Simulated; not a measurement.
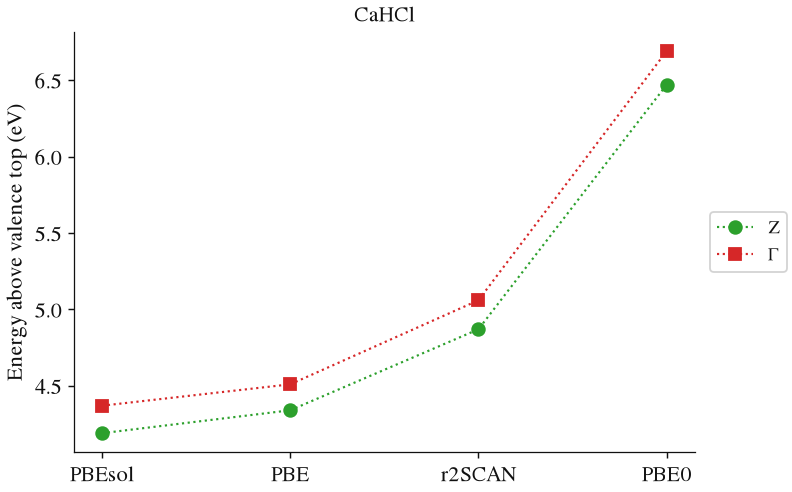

Lowest conduction level at each named k point, counted from the valence-band top at Z, by several methods on one cell of CaHCl, space group P4/nmm (No. 129), 6 atoms in the cell; a = 3.851 Å, c = 6.861 Å (tetragonal axes). All runs are without spin-orbit coupling and carry no moments. The cell is at 4 GPa in PBE.

```csv
method,program,Z (eV),Γ (eV)
PBEsol,unnamed code,4.19,4.37
PBE,unnamed code,4.34,4.51
r2SCAN,unnamed code,4.87,5.06
PBE0,unnamed code,6.47,6.69
```

### One method is left out: HSE06. Predict its row. It was run as: HSE06, built-in PAW, 6×6×4 k mesh, 420 eV cutoff, Fermi-Dirac smearing of 0.05 eV.

HSE06 screens off the long-range part of PBE0's exact exchange, so it lies between PBE and PBE0, here 0.75 eV under PBE0 at Z. HSE06 gives 5.72 eV at Z and 5.94 eV at Γ, which is +1.38 eV from PBE at Z.

### Does HSE06 shift these levels rigidly from PBE?

The shifts are +1.38 eV at Z and +1.43 eV at Γ: a spread of 0.05 eV on a mean of 1.41 eV, so one shift describes them well.

### How do the methods rank at Z?

From low to high: PBEsol 4.19, PBE 4.34, r2SCAN 4.87, HSE06 5.72, PBE0 6.47 eV.

Settings. PBEsol: built-in PAW, 7×7×4 k mesh, 420 eV cutoff, Fermi-Dirac smearing of 0.05 eV. PBE: built-in PAW, 7×7×4 k mesh, 420 eV cutoff, Fermi-Dirac smearing of 0.05 eV. r2SCAN: built-in PAW, 7×7×4 k mesh, 500 eV cutoff, Fermi-Dirac smearing of 0.05 eV. PBE0: built-in PAW, 6×6×4 k mesh, 420 eV cutoff, Fermi-Dirac smearing of 0.05 eV.

These are five of the 7 methods that were run on this cell. PBEsol, r2SCAN, HSE06 and PBE0: the PAW data sets were made with another functional. LDA, GGA and most meta-GGA functionals understate gaps.

Wall times with 6 atoms in the input: PBE single point, 3.1 s on 2 threads; PBEsol band structure, 14 s on 2 threads; r2SCAN band structure, 28 s on one thread; HSE06 band structure, 77 s on one NVIDIA H100 GPU, with 2 threads; PBE0 band structure, 2 min on one NVIDIA H100 GPU, with 2 threads. They ran on 1 to 2 threads of various AMD EPYC, Arm Neoverse and Intel Xeon processors, plus one NVIDIA H100 GPU for 2 of the runs. This isn't a like-for-like benchmark. The hosts were shared, so the times are rough. The program was a development build.
